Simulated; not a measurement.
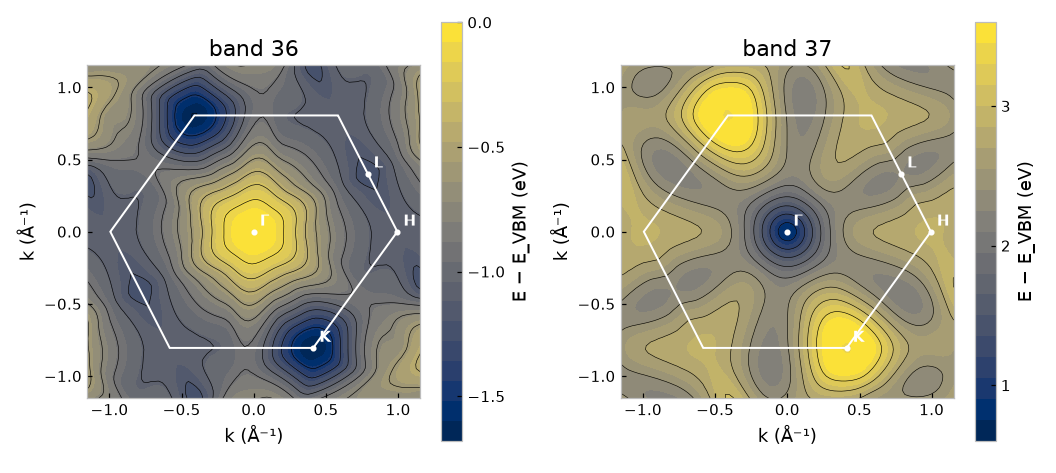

Two bands of CdTe in space group P6_3mc over the plane through Γ, H and L: the highest mostly filled and the lowest mostly empty one.

Method: DFT PBE, scalar-relativistic, plane waves, PAW; levels and slopes on a dense k mesh at the converged density. No spin polarisation. k mesh for the levels: 30×30×16. Cell and positions as given, without relaxation. The cell comes from a database of computed structures, not from a measurement.

> Give both levels and their distance at the named points.

```tsv
point	lower band (eV)	upper band (eV)	distance (eV)
Γ	0.00	0.69	0.69
K	−1.65	3.44	5.09
H	−1.09	2.87	3.97
L	−1.29	2.26	3.55
```

> Where are the band edges of the whole zone?

The valence band has one maximum at Γ, two bands meeting there, with masses of 0.064 and 1.24 mₑ along x, 0.064 and 1.25 mₑ along y and 1.23 mₑ along z; the conduction band has one minimum at Γ, principal masses 0.059, 0.064 and 0.064 mₑ. The gap is direct, 0.69 eV at this level of theory, which underestimates gaps and can reorder valleys that lie close.

Spin-orbit coupling, left out here, can change the gap, its kind, the place of the band edges and the masses, since the compound holds Cd and Te.

Cost: the run behind this (4 atoms in its input) took 2.5 min of wall time on one thread of AMD EPYC 9R45 (Zen 5), with a peak memory of 2.2 GiB. Launch command: `dft run input.yaml --threads 1 --pin off --max-ram 3072MiB --backend cpu --events-out ev --progress --plain --runs-dir out`. The host was shared with other jobs. The program was a development build.
